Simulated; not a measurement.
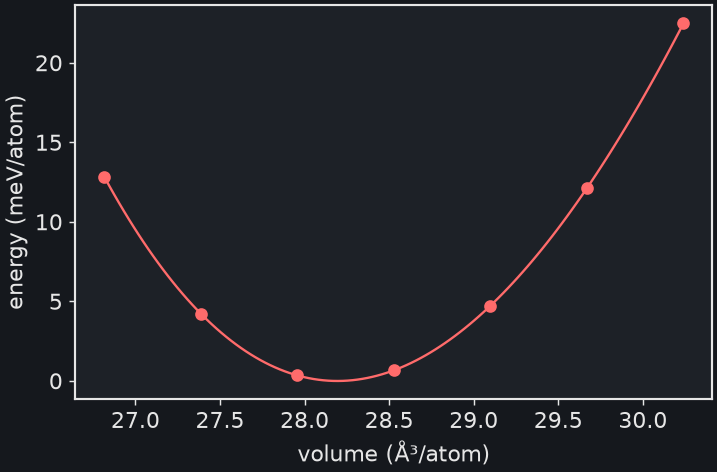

Plotted: energy against volume for InAs, space group P6_3mc (No. 186).

Starting cell:
```
CELL_PARAMETERS angstrom
4.31140 0.00000 0.00000
-2.15570 3.73378 0.00000
0.00000 0.00000 7.08879
ATOMIC_POSITIONS crystal
In 0.33333 0.66667 0.00059
In 0.66667 0.33333 0.50059
As 0.33333 0.66667 0.37491
As 0.66667 0.33333 0.87491
```

Calculation: plane-wave DFT, no spin polarisation; energies at scaled volumes of the given cell, shape and fractions fixed, counted from the fit's minimum, third-order Birch-Murnaghan fit. Level: PBEsol.

```csv
setting,value
k mesh,7×7×4
occupations,Fermi–Dirac
smearing width,0.05 eV
potentials,built-in PAW
wave cutoff,420 eV
density cutoff,1680 eV
```

This calculation gives: equilibrium volume 28.19 Å³/atom and bulk modulus 55.5 GPa.

Now the level changes from PBEsol to LDA. How do these quantities change?

The equilibrium volume falls from 28.19 to 27.35 Å³/atom (−3.0 %) and the bulk modulus rises from 55.5 to 60.0 GPa (+8.1 %).

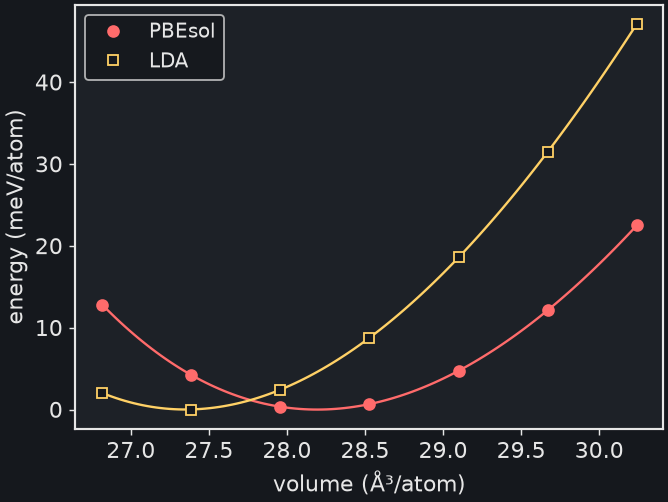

The two results together.

For both, limits of the calculation: the atomic fractions, and in a volume scan the shape, are frozen while scaling, which makes layered, chain and framework solids too stiff.

V0 and the bulk modulus come from third-order Birch–Murnaghan fits.

Wall times with 4 atoms in the input: LDA single point (7 runs), 4.9 to 6.9 s each; PBEsol single point (7 runs), 6.2 to 11 s each; LDA equation of state, 40 s; PBEsol equation of state, 57 s. They ran on one thread of Intel Xeon at 2.3 GHz. This isn't a like-for-like benchmark. The hosts were shared, so the times are rough. The program was a development build.
